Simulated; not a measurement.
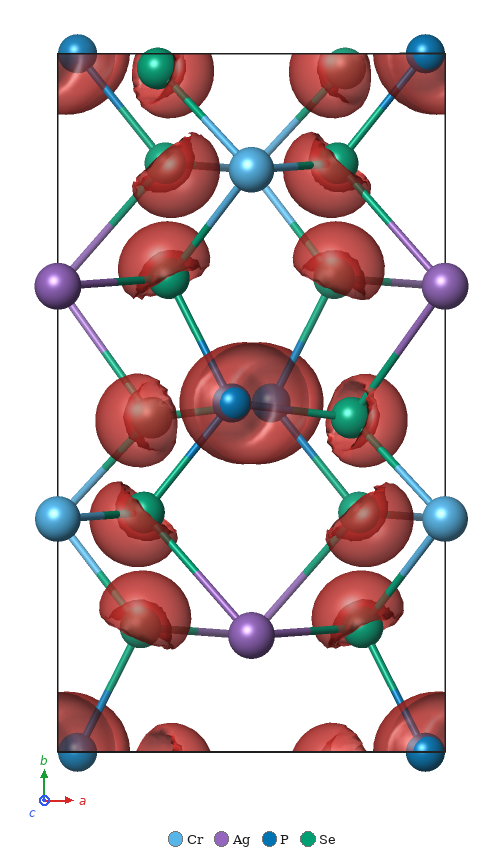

CrAgP$_{2}$Se$_{6}$. Density of the Kohn–Sham states from −11.0 to −10.2 eV about the valence-band maximum (a separate group of bands), scaled to one electron a cell: red surface at 0.02 1/Å³, in the conventional cell seen along the c axis.

Space group C2; not relaxed (largest force 0.3 eV/Å); the calculation finds a residual pressure of about −3 GPa at this fixed cell; spin-polarised. Net moment 3.0 μB in the 10-atom cell of the calculation; other magnetic orders weren't tried. The cell comes from a database of computed structures, not from a measurement.

Method: DFT PBEsol, scalar-relativistic, plane waves, PAW.

In a PAW calculation such maps are meaningful between the atoms, not at the nuclei.

```yaml
crystal:
  lattice:
    - [6.38125, 0.00000, 0.00000]
    - [0.00000, 11.05224, 0.00000]
    - [-2.05492, 0.00000, 7.05752]
  atoms:
    - { symbol: Cr, position: [0.00000, 0.33366, 0.00000] }
    - { symbol: Cr, position: [0.50000, 0.83366, 0.00000] }
    - { symbol: Ag, position: [0.00000, 0.66686, 0.00000] }
    - { symbol: Ag, position: [0.50000, 0.16686, 0.00000] }
    - { symbol: P, position: [0.05078, 0.99972, 0.15728] }
    - { symbol: P, position: [0.55078, 0.49972, 0.15728] }
    - { symbol: P, position: [0.44922, 0.49972, 0.84272] }
    - { symbol: P, position: [0.94922, 0.99972, 0.84272] }
    - { symbol: Se, position: [0.27770, 0.84291, 0.24155] }
    - { symbol: Se, position: [0.77770, 0.34291, 0.24155] }
    - { symbol: Se, position: [0.21350, 0.17846, 0.24177] }
    - { symbol: Se, position: [0.71350, 0.67846, 0.24177] }
    - { symbol: Se, position: [0.28650, 0.67846, 0.75823] }
    - { symbol: Se, position: [0.78650, 0.17846, 0.75823] }
    - { symbol: Se, position: [0.22230, 0.34291, 0.75844] }
    - { symbol: Se, position: [0.72230, 0.84291, 0.75844] }
    - { symbol: Se, position: [0.24195, 0.47865, 0.24090] }
    - { symbol: Se, position: [0.74195, 0.97865, 0.24090] }
    - { symbol: Se, position: [0.25805, 0.97865, 0.75910] }
    - { symbol: Se, position: [0.75805, 0.47865, 0.75910] }
```

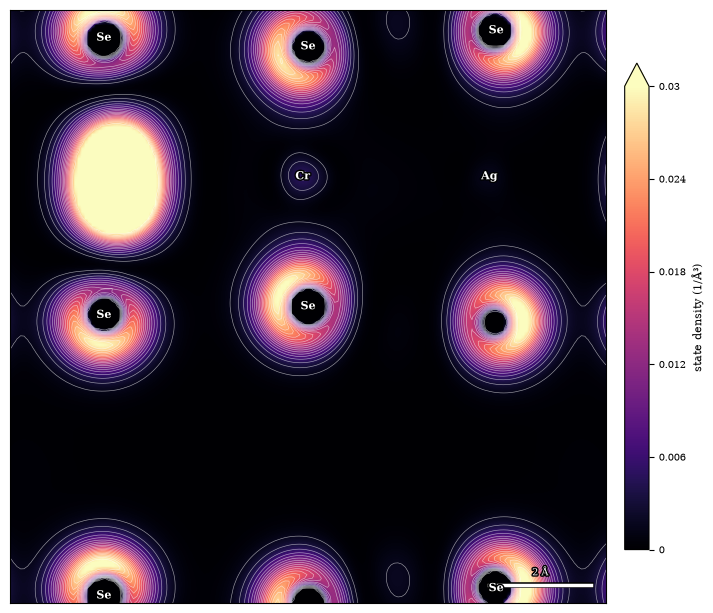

Also shown: a map on the (101) plane of the conventional cell.

Describe these states.

Projected on a minimal set of atomic orbitals (Löwdin), they are Se 4s (45 %), P 3s (25 %) and P 3p (15 %).
In space (atomic cells sized by Bader volumes) the density divides as Se about 60 %, P about 40 %, Cr little and Ag little.
The group holds 2 electrons when full, in the cell of the calculation (10 atoms).

Of two timed runs behind this (inputs of 10 atoms), the shorter took 3.2 min of wall time and the longer 7.4 min, on 2 threads of Arm Neoverse N1. Launch command: `dft run input.yaml --threads 2 --pin off --max-ram 4096MiB --backend cpu --events-out ev --progress --plain --runs-dir out`. The hosts were shared with other jobs. The program was a development build.
